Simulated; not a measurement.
**Run report: HgS, band-structure calculation (part 1 of 2)**

The run: band-structure calculation of HgS (P3₂21, 6 atoms in the cell). Method and program: DFT, HSE06, plane waves, PAW, no spin polarisation (unnamed code).

The structure derives from an entry of the Crystallography Open Database. The geometry comes from this level: r2scan-rvv10 (a point of a series of strains). It belongs to a series of runs on one base structure; here: hydrostatic strain -0.8%. Figures and captions count atoms from 1; the log counts them from 0 in places.

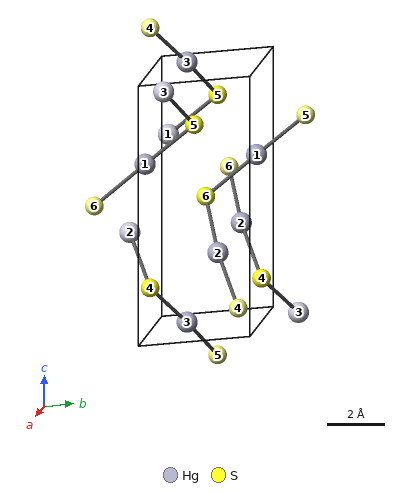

The structure as given in the input (ball-and-stick view of the cell of the calculation, seen slightly off an axis; neighbours outside the cell are drawn fainter; atoms are numbered from 1 in the order of the input). Near neighbours in the crystal (not all of them lie inside the picture): Hg has 2 S at 2.39 Å; S has 2 Hg at 2.39 Å.

**Input file**
```yaml
crystal:
  lattice:
    - [4.1273442575, 0.0, 0.0]
    - [-2.0636721288, 3.5743849772, 0.0]
    - [0.0, 0.0, 9.455690056]
  atoms:
    - { symbol: Hg, position: [0.7133653329, 0.0, 0.6666666667] }
    - { symbol: Hg, position: [0.0, 0.7133653329, 0.3333333333] }
    - { symbol: Hg, position: [0.2866346671, 0.2866346671, 0.0] }
    - { symbol: S, position: [0.5006188579, 0.0, 0.1666666667] }
    - { symbol: S, position: [0.0, 0.5006188579, 0.8333333333] }
    - { symbol: S, position: [0.4993811421, 0.4993811421, 0.5] }
kpoints:
  mp_grid: { grid: [6, 6, 2] }
  band_path:
    path:
      - [0.0, 0.0, 0.0]
      - [0.5, 0.0, 0.0]
      - [0.3333333333, 0.3333333333, 0.0]
      - [0.0, 0.0, 0.5]
      - [0.5, 0.0, 0.5]
      - [0.3333333333, 0.3333333333, 0.5]
      - [-0.083333, 0.0, 0.375]
    npoints: 1
hamiltonian:
  xc: hse06
scf:
  occupations: { method: fixed }
  n_extra_bands: 5
output:
  forces: true
  stress: true
  eigenvalues: true
  write_density: true
  write_potential: true
  elf: true
  volumetric_format: npy
```

Command:
```bash
dft run input.yaml --threads 4 --pin off --max-ram 4608MiB --backend cpu --events-out ev --progress --plain --runs-dir out
```

**What the program printed**
```
Warning: output.stress: scf.convergence.dr2_threshold = 1e-7 eV (the SCF's general default) is looser than the 6e-10 eV advised for a printed stress (1e-10 eV for each atom of the cell: 6). What an SCF threshold leaves in a stress goes as its square root, and in the free energy as the threshold itself, and one threshold admits the most on a small cell: of the crystals measured, under no hybrid functional and no lock of the moments, on runs that ended without the residual-converged pass, on stresses that held no estimate of that error, the worst erred by over 100 MPa in a component at 1e-7 eV an atom and by under 5 at 1e-10. Set scf.convergence.dr2_threshold to 6e-10 eV or tighter. The threshold is an SCF's pass mark: one that does not reach it within its budget of iterations ends unconverged, or closes short of it on a stop that the run arms, and scf.convergence.dr2_threshold's page says what that costs each kind of run
Warning: output.stress: scf.exx.energy_threshold = 1e-6 eV is looser than the 6e-8 eV advised for a stress under a hybrid functional (1e-8 eV for each atom of the cell: 6). Every SCF of the exchange loop can meet its threshold on dr2 while the loop round them stops early: no threshold on dr2 bounds what that leaves in the stress. Set scf.exx.energy_threshold to 6e-8 eV or tighter. The threshold is the loop's pass mark: a loop that does not reach it within its budget of cycles ends unconverged, and scf.exx.energy_threshold's page has the law
scf.n_extra_bands = 5 over 39 filled bands (N_el = 78.0): the run solves 44 bands
Engine: dft, x86_64-unknown-linux-gnu
Pseudopotentials: kind: paw
Pseudopotential: Hg, paw, valence charge 20, recommended cutoff 420 eV (normal), Hg.paw
Pseudopotential: S, paw, valence charge 6, recommended cutoff 420 eV (normal), S.paw
Functional definition: HSE06
  parameter a = 0.25
  parameter omega = 0.11/bohr
  exchange = pbe_x - a*pbe_x_sr(omega) + a*exact_x_sr(omega)
  correlation = pbe_c
davidson cushion auto → on  (no smearing: the cushion is to keep the highest requested band from converging to the state above it; pin scf.eigensolver.cushion to override)
Crystal: 6 atoms, lattice volume = 139.497 Å³
Basis set: ecut = 420 eV, 2683 PW (Γ), exchange–correlation on 60×60×128 points (8 copies of the dense FFT grid, shifted against one another)
Bands: 44, of which v1, the nominal top of the filled ones, is band 39 counted from 1 (38 counted from 0)
Symmetry: 6 space group operations
Space group: P3221 (ITA 154), of the structure as read, at distance tolerance 5.2e-5 Å
k-points: 14 of 72 (time reversal used)
Non-local potential: Hg, projectors of the file, l = 0: 3, l = 1: 2, l = 2: 2, l = 3: 1
Non-local potential: S, projectors of the file, l = 0: 2, l = 1: 2, l = 2: 2
PAW form: soft (Blöchl's): semilocal exchange-correlation on the pseudo side does not see the compensation charge
PAW frozen core: Hg, regenerated for the run's functional, and the local potential with it (the file was generated under x = pbe(κ = 0.804, μ = 0.2195149727645171), c = pbe(β = 0.06672455060314922))
PAW frozen core: S, regenerated for the run's functional, and the local potential with it (the file was generated under x = pbe(κ = 0.804, μ = 0.2195149727645171), c = pbe(β = 0.06672455060314922))
PAW one-centre angular grid: Hg, 590 points (default); XC on 64 Gauss nodes
PAW one-centre angular grid: S, 110 points (default); XC on 64 Gauss nodes
Initial density: superposition of atomic densities (neutral atoms: chi_scale 0, normalization atom), corrected by the library's trained network
Initial wavefunctions: pseudopotential atomic-orbital guess
Functional: x = pbe(κ = 0.804, μ = 0.2195149727645171), c = pbe(β = 0.06672455060314922), warm-up for x = pbe(κ = 0.804, μ = 0.2195149727645171) + 0.25 (exact − pbe) at short range (hse, ω = 0.20786987370883472 Å⁻¹), c = pbe(β = 0.06672455060314922); HSE06 as pw.x's `hse` composes it (authors' and Libxc's form: `xc: wpbeh`)
SCF iter   1: F=—  HF=-44147.254318 eV  |F-HF|=—  |Δ(HF+E_count)|=         —  Δρ=2.36e-3  dr2=5.26e-3  ethr=1.77e-3  ⟨swp⟩=8.8  Hψ=2674  notcnv=0
preconditioner: auto → none  [insulator: Δε(μ)=1.333 eV  Ē_g=9.250 eV  n_scr=36 (ndim 8)  ℏωp=23.1 eV  f_vac=0.022]
SCF iter   2: F=—  HF=-44147.254212 eV  |F-HF|=—  |Δ(HF+E_count)|=   1.06e-4  Δρ=8.20e-4  dr2=8.53e-4  ethr=6.74e-6  ⟨swp⟩=4.2  Hψ=1996  notcnv=0
SCF iter   3: F=-44147.254261 eV  HF=-44147.254156 eV  |F-HF|=1.05e-4  |Δ(HF+E_count)|=   5.60e-5  Δρ=4.36e-4  dr2=9.55e-5  ethr=1.09e-6  ⟨swp⟩=3.0  Hψ=1728  notcnv=0
SCF 1 stopped early in 3 iterations: F = -44147.254261 eV  dr2 = 9.55e-5
  greatest PAW one-centre occupation: 1.000 electrons in one spin orbital (limit 2), on the Hg atom at site 2 (counted from 0), in its partial waves of l = 0
Initial density: handed on by an earlier stage of this run
Initial wavefunctions: those handed on with the density
Functional: x = pbe(κ = 0.804, μ = 0.2195149727645171) + 0.25 (exact − pbe) at short range (hse, ω = 0.20786987370883472 Å⁻¹), c = pbe(β = 0.06672455060314922); HSE06 as pw.x's `hse` composes it (authors' and Libxc's form: `xc: wpbeh`)
Exchange kernel: α = 0.2500, screened, ω = 0.2079 Å⁻¹, Wigner–Seitz truncation, v(0) = 1045.8827 eV·Å³, q-mesh 6×6×2, nearest image of the exchange supercell L = 18.91 Å, pair-density grid 20×20×45, without the augmentation charges, whose exchange is taken in its separable form by FFT convolution over the k-point mesh (sized by the pseudopotential files, 24×24×64 at the most), smooth part of the exact exchange by density-matrix convolution
Frozen-core exchange: fock
SCF iter   1: F=—  HF=-44158.902676 eV  |F-HF|=—  |Δ(HF+E_count)|=         —  Δρ=8.35e-3  dr2=6.87e-2  ethr=1.22e-6  ⟨swp⟩=6.4  Hψ=3041  notcnv=0
preconditioner: auto → none  [insulator: Δε(μ)=2.105 eV  Ē_g=11.022 eV  n_scr=36 (ndim 8)  ℏωp=23.1 eV  f_vac=0.021]
SCF iter   2: F=—  HF=-44158.881158 eV  |F-HF|=—  |Δ(HF+E_count)|=   2.15e-2  Δρ=3.47e-3  dr2=1.03e-2  ethr=1.22e-6  ⟨swp⟩=4.0  Hψ=2379  notcnv=0
SCF iter   3: F=—  HF=-44158.909415 eV  |F-HF|=—  |Δ(HF+E_count)|=   2.83e-2  Δρ=2.32e-3  dr2=3.75e-3  ethr=1.22e-6  ⟨swp⟩=4.0  Hψ=2267  notcnv=0
SCF iter   4: F=—  HF=-44158.908396 eV  |F-HF|=—  |Δ(HF+E_count)|=   1.02e-3  Δρ=7.00e-4  dr2=3.45e-4  ethr=1.22e-6  ⟨swp⟩=3.0  Hψ=1769  notcnv=0
SCF iter   5: F=—  HF=-44158.908980 eV  |F-HF|=—  |Δ(HF+E_count)|=   5.84e-4  Δρ=2.67e-4  dr2=6.92e-5  ethr=3.62e-7  ⟨swp⟩=3.6  Hψ=1579  notcnv=0
iter 6 solved again at ethr=6.73e-10 eV; its pass at ethr=8.32e-8 eV (dr2=5.25e-7 eV) is discarded
SCF iter   6: F=-44158.908961 eV  HF=-44158.908961 eV  |F-HF|=7.68e-9  |Δ(HF+E_count)|=   1.87e-5  Δρ=2.98e-5  dr2=4.81e-6  ethr=6.73e-10  ⟨swp⟩=3.9  Hψ=3169  notcnv=0
SCF 2 stopped early in 6 iterations: F = -44158.908961 eV  dr2 = 4.81e-6
  Residual-converged pass: ⟨swp⟩=2.9  Hψ=1385  notcnv=0  max |occ|·‖R‖ = 6.6e-6 eV (tolerance 6.7e-6 eV)  dr2=4.81e-6  dr2_onsite=3.77e-8  max |Δocc| = 0.0e0
  greatest PAW one-centre occupation: 1.001 electrons in one spin orbital (limit 2), on the Hg atom at site 2 (counted from 0), in its partial waves of l = 0
hybrid outer 1: dexx = +3.465e-2 eV, tail = 9.19e-5 eV
Exchange kernel: α = 0.2500, screened, ω = 0.2079 Å⁻¹, Wigner–Seitz truncation, v(0) = 1045.8827 eV·Å³, q-mesh 6×6×2, nearest image of the exchange supercell L = 18.91 Å, pair-density grid 20×20×45, without the augmentation charges, whose exchange is taken in its separable form by FFT convolution over the k-point mesh (sized by the pseudopotential files, 24×24×64 at the most), smooth part of the exact exchange by density-matrix convolution
Frozen-core exchange: fock
SCF iter   1: F=—  HF=-44158.908954 eV  |F-HF|=—  |Δ(HF+E_count)|=         —  Δρ=6.32e-5  dr2=2.32e-6  ethr=5.89e-7  ⟨swp⟩=3.0  Hψ=1560  notcnv=0
preconditioner: auto → none  [insulator: Δε(μ)=2.159 eV  Ē_g=10.979 eV  n_scr=36 (ndim 8)  ℏωp=23.1 eV  f_vac=0.023]
SCF iter   2: F=—  HF=-44158.908953 eV  |F-HF|=—  |Δ(HF+E_count)|=   7.14e-7  Δρ=1.88e-5  dr2=2.23e-7  ethr=2.85e-9  ⟨swp⟩=3.3  Hψ=1728  notcnv=0
SCF iter   3: F=—  HF=-44158.908953 eV  |F-HF|=—  |Δ(HF+E_count)|=   4.52e-7  Δρ=3.46e-6  dr2=2.57e-8  ethr=1.86e-10  ⟨swp⟩=4.8  Hψ=1879  notcnv=0  defer=3
SCF iter   4: F=-44158.908953 eV  HF=-44158.908953 eV  |F-HF|=7.42e-10  |Δ(HF+E_count)|=   5.72e-9  Δρ=1.06e-6  dr2=1.53e-9  ethr=2.19e-11  ⟨swp⟩=3.1  Hψ=1618  notcnv=0
SCF 3 converged in 4 iterations: F = -44158.908953 eV  dr2 = 1.53e-9
  Residual-converged pass: ⟨swp⟩=3.0  Hψ=1509  notcnv=0  max |occ|·‖R‖ = 7.5e-7 eV (tolerance 7.7e-7 eV)  dr2=1.57e-9  dr2_onsite=1.03e-10  max |Δocc| = 0.0e0
```

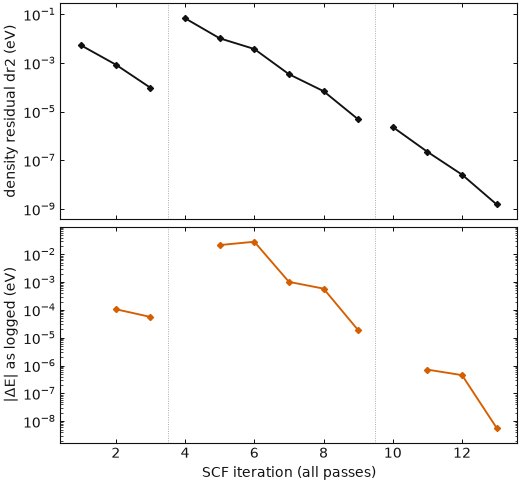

Convergence of the self-consistent field: density residual dr2 and size of the energy change against the SCF iteration. The run starts with a semilocal functional; after that each stretch between dotted lines is one SCF of the hybrid functional between two exact rebuilds of the exchange operator by the outer loop. Early passes are stopped at a loose threshold. The passes take 3, 6 and 4 iterations.

```
hybrid outer 2: dexx = +1.019e-6 eV, tail = 5.69e-8 eV, Δε = 1.73e-3 eV (about 4.43e-5 eV left of the loop's levels), ΔF = 5.64e-4 eV/Å (tail 2.64e-4)
the search or the solves at the SCF's close seem to have found levels that the self-consistency loop had missed (the run counts 1). By its estimate they hold under 1e-12 electrons; where the run keeps them, the occupations were computed again with them
NSCF: frozen V_eff on 7 k-points
hybrid SCF converged: 2 outer / 10 inner (+3 warm-up), last move |dexx| = 1.02e-6 eV, tail = 5.69e-8 eV
Stability not checked: this state was not tested for a lower state beside it, because the functional holds exact exchange (a hybrid, or Hartree-Fock), whose exchange loop this test does not read (fock_operator; see scf.lower_state_search)
Free energy (F): -44158.908954 eV
Frozen-core exchange: fock
Harris-Foulkes:  -44158.908954 eV  (|F-HF|=7.42e-10)
Internal energy: -44158.908954 eV  (E = F + TS)
E sigma→0 (E₀):  -44158.908954 eV
Fermi energy:    8.465059 eV
--- Per-component energies (eV) ---
  E_band       = -1579.497839
  E_kinetic    = 2128.767741
  E_local      = -9681.439913  (includes V_loc(G=0)·N_el)
  E_nonlocal   = 311.199201
  E_hartree    = 4116.923277
  E_xc         = -759.926498
  E_vxc        = -831.853240  (∫ρ·V_xc dr)
  E_exx        = -266.885410  (= α·E_x^exact, valence–valence)
  E_paw        = -31569.588699  (= ΣΔE_a)
  E_vpaw       = -1206.252303  (= ΣTr[D̂ρ^β])
  E_aug_tail   = 0.002820  (compensation charges beyond the density's cutoff)
  E_ewald      = -8432.185149
  E_core_change = -5.776325  (= ΣΔE_core)
  E_smearing   = -0.000000  (= −TS)
  E_closure    = 0.000000  (closes the sum)
  Σ components = -44158.908954   (vs F -44158.908954, Δ=0.00e0)
--- Forces (eV/Å), atoms counted from 1 ---
  atom   1  Hg    -0.02047341    -0.00000000     0.00000000
  atom   2  Hg     0.01023671    -0.01773050     0.00000000
  atom   3  Hg     0.01023671     0.01773050    -0.00000000
  atom   4  S     -0.16113622    -0.00000000     0.00000000
  atom   5  S      0.08056811    -0.13954806    -0.00000000
  atom   6  S      0.08056811     0.13954806     0.00000000
  max |Σ_I F_I| component: 2.78e-17 eV/Å
--- Stress (GPa, compression-positive) ---
        1.985181       0.000000       0.000000
        0.000000       1.985181       0.000000
        0.000000       0.000000       1.776393
  P = ⅓ Tr σ = 1.9156 GPa (19.156 kbar)
--- Band table (eV; the first three rows and the last of 14) ---
  k-point 0: bands = ["-110.2871", "-110.2871", "-110.2871", "-57.5841", "-57.5841", "-57.5830", "-57.4405", "-57.4403", "-57.4403", "-57.4216", "-57.4216", "-57.4214", "-6.0588", "-5.0189", "-5.0189", "0.4455", "0.4455", "0.7949", "0.8252", "0.8252", "1.0920", "1.2587", "1.3288", "1.3288", "1.4987", "1.4987", "1.6155", "1.6155", "1.6762", "1.6775", "4.0606", "4.0606", "6.7038", "7.0243", "7.0243", "7.3459", "8.0572", "8.4624", "8.4624", "10.6236", "12.7475", "12.7475", "14.6603", "14.6603"]
  k-point 1: bands = ["-110.2872", "-110.2872", "-110.2872", "-57.5845", "-57.5833", "-57.5833", "-57.4405", "-57.4405", "-57.4403", "-57.4217", "-57.4214", "-57.4214", "-5.7601", "-5.7601", "-4.5166", "-0.0834", "0.6736", "0.6736", "0.9485", "1.1405", "1.1405", "1.1408", "1.2922", "1.2922", "1.5286", "1.5394", "1.5706", "1.5706", "1.7046", "1.7046", "3.7968", "5.3030", "5.3030", "7.0340", "7.1700", "7.1700", "8.4035", "8.4651", "8.4651", "11.7016", "11.7016", "12.3824", "14.5334", "15.4584"]
  k-point 2: bands = ["-110.2872", "-110.2871", "-110.2871", "-57.5841", "-57.5841", "-57.5829", "-57.4405", "-57.4404", "-57.4404", "-57.4216", "-57.4216", "-57.4214", "-5.9099", "-5.0039", "-4.9592", "0.3932", "0.4251", "0.8113", "0.9037", "1.0257", "1.1209", "1.2869", "1.3529", "1.3632", "1.4820", "1.5074", "1.5798", "1.6402", "1.6934", "1.7343", "4.0943", "4.2396", "5.6324", "6.3740", "6.9567", "7.3857", "7.6275", "8.0704", "8.3764", "11.2897", "13.0121", "13.3664", "13.7990", "14.3523"]
  k-point 13: bands = ["-110.2872", "-110.2872", "-110.2872", "-57.5844", "-57.5832", "-57.5832", "-57.4406", "-57.4406", "-57.4405", "-57.4216", "-57.4216", "-57.4216", "-5.1630", "-5.1630", "-4.6948", "0.1026", "0.9202", "0.9202", "1.0694", "1.2292", "1.2292", "1.2645", "1.3842", "1.3842", "1.6496", "1.6917", "1.7169", "1.7169", "1.9123", "1.9123", "3.9534", "4.2093", "4.2093", "5.7931", "5.7931", "6.3195", "6.3195", "6.3245", "7.9769", "12.0979", "12.9598", "12.9598", "14.5046", "14.5046"]
```

Time and hardware: the HSE06 single point behind this (6 atoms in its input) took 4.9 min of wall time on 4 threads of Intel Xeon at 2.5 GHz (Skylake/Cascade Lake), with a peak memory of 2.4 GiB. The host was shared, and the unnamed code was a development build.
